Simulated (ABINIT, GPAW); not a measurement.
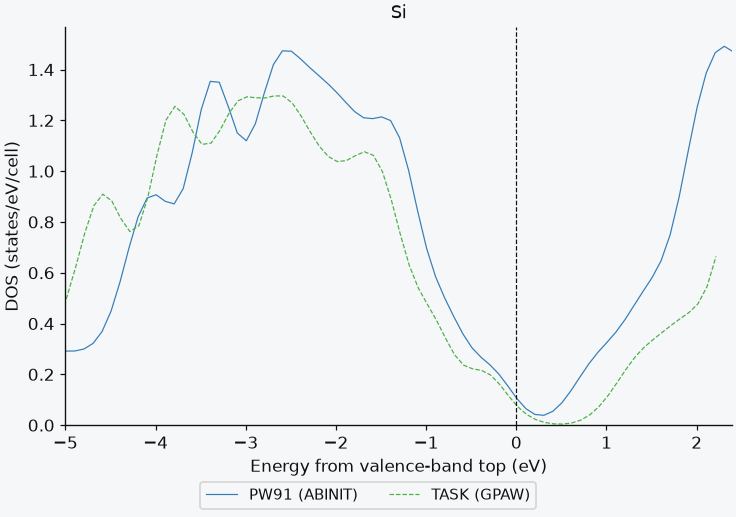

Total densities of states of diamond-type Si, space group Fd-3m, 2 atoms in the primitive cell (cubic a = 5.444 Å), by two methods on the same cell. The DOS curves are built from the levels of the k mesh with Gaussians 0.55 eV wide, which also blur the band edges; ripples of that width can come from the mesh. Each is counted from its own valence-band top.

> How do the methods compare?

PW91 (ABINIT) gives a gap of 0.61 eV and TASK (GPAW) gives a gap of 1.04 eV.

Settings. PW91 (ABINIT): JTH PAW PBE v2.0, no spin polarisation, no spin-orbit coupling, 8×8×8 k mesh, 408 eV cutoff, Fermi-Dirac smearing of 0.05 eV (ABINIT 10.8.3 (patched build)). TASK (GPAW): GPAW PAW data sets (gpaw-data 1.2.1), no spin polarisation, no spin-orbit coupling, 8×8×8 k mesh, 600 eV cutoff, Fermi-Dirac smearing of 0.05 eV (GPAW).

Gaps are the smallest over all k points computed. The two runs differ in program as well. The cell is at 1 GPa in PW91 (ABINIT) and 5 GPa in TASK (GPAW). The PAW data sets were made with another functional. LDA, GGA and most meta-GGA functionals understate gaps.

Wall-clock with 2 atoms in the input: TASK band structure in GPAW, 2.2 min, on one thread of Arm Neoverse V1. Time covers all that its run computed. The hosts were shared with other jobs.
